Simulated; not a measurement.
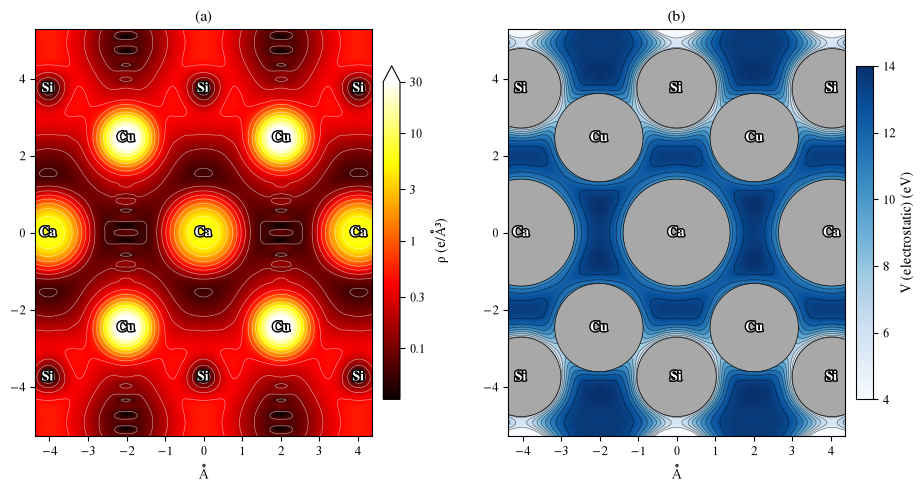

Figure 1: CaCu₂Si₂. (a) valence pseudo-density; (b) electrostatic potential (local pseudopotential plus Hartree) felt by an electron on the (010) plane of the conventional cell. Grey discs cover the atomic cores in the potential map.

Space group I4/mmm; computed without spin polarisation.

The calculation used an electronic-structure code, DFT r2SCAN, scalar-relativistic, plane waves, PAW.

In a PAW calculation such maps are meaningful between the atoms, not at the nuclei.

Input

```
crystal:
  lattice:
    - [4.0331840448, 0.0, 0.0]
    - [0.0, 4.0331840448, 0.0]
    - [0.0, 0.0, 9.8613808956]
  atoms:
    - { symbol: Ca, position: [0.0, 0.0, 0.0] }
    - { symbol: Ca, position: [0.5, 0.5, 0.5] }
    - { symbol: Si, position: [0.0, 0.0, 0.3798148095] }
    - { symbol: Si, position: [0.5, 0.5, 0.1201851905] }
    - { symbol: Si, position: [0.5, 0.5, 0.8798148095] }
    - { symbol: Si, position: [0.0, 0.0, 0.6201851905] }
    - { symbol: Cu, position: [0.0, 0.5, 0.25] }
    - { symbol: Cu, position: [0.5, 0.0, 0.25] }
    - { symbol: Cu, position: [0.5, 0.0, 0.75] }
    - { symbol: Cu, position: [0.0, 0.5, 0.75] }
basis:
  ecutwfc: 500
kpoints:
  mp_grid: { grid: [10, 10, 4] }
hamiltonian:
  xc: r2scan
scf:
  occupations: { method: gaussian, width: 0.1 }
output:
  forces: true
  stress: true
  eigenvalues: true
  write_density: true
  write_potential: true
  elf: true
  volumetric_format: npy
```

Run with:

```sh
dft run input.yaml --threads 1 --pin off --max-ram 2560MiB --backend cpu --events-out ev --progress --plain --runs-dir out
```

Below, planes, directions and counts refer to the conventional cell (a = 4.03 Å, b = 4.03 Å, c = 9.86 Å, α = 90.00°, β = 90.00°, γ = 90.00°).

What does the map show?

The section cuts through Ca, Si and Cu sites.
Cu–Si (2.39 Å): the density is about 0.41 e/Å³ at the midpoint.
Ca–Cu (3.19 Å): ρ is about 0.1 e/Å³ halfway.
Between the atoms the lowest density in this plane is 0.03 e/Å³.
Outside the cores the potential energy rises away from the atoms and is highest about 1.8 Å from the nearest atoms; its zero is arbitrary.

Cost: a run of the r2SCAN single point behind this (10 atoms in its input) took 1.8 min of wall time on one thread of Arm Neoverse V2, with a peak memory of 1 GiB. The host was shared with other jobs. The program was a development build.
